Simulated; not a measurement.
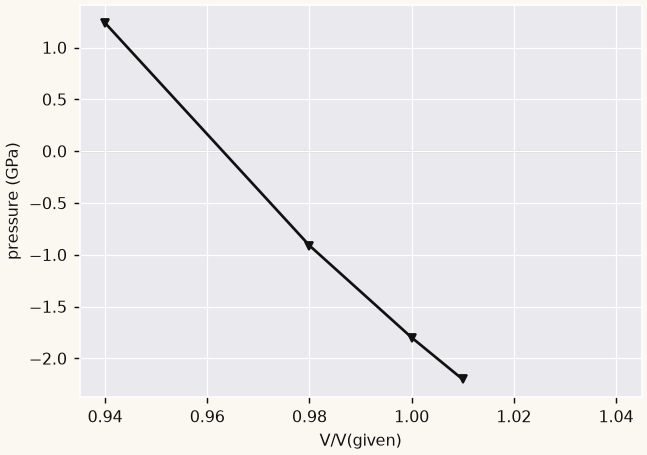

The plot gives the computed pressure against V/V(given) for LaI, space group P6_3/mmc (No. 194).

Cell as given: a = 3.929 Å, b = 3.929 Å, c = 9.712 Å, α = 90.00°, β = 90.00°, γ = 120.00°; 4 atoms.

Method: periodic Kohn-Sham DFT of a crystal at fixed atoms, scaled to the stated factor times the given cell; pressure positive in compression. Level: PBEsol.

method frozen-core PAW; relativity scalar; k mesh 8×8×3; occupations Fermi–Dirac; smearing width 0.02 eV; wave cutoff 420 eV; PAW set soft_2.

V(given) is 32.46 Å³/atom.

The point at V/V(given) 1.04 is left out of the plot. What does the calculation give there?

```json
{"V/V(given)": "1.04", "pressure (GPa)": "-3.275"}
```

Keep in mind: PAW files made with PBE; field gradient without spin-orbit coupling on heavy atoms; no gap: field gradients move with the k mesh; no spin-orbit coupling on heavy atoms; the atomic fractions, and in a volume scan the shape, are frozen while scaling, which makes layered, chain and framework solids too stiff.

Time and hardware: 5 timed runs behind this (inputs of 4 atoms) needed 5 to 20 s of wall time each (median 5.2 s), on one thread of Intel Xeon 6975P-C (Granite Rapids). The hosts were shared, and the program was a development build.
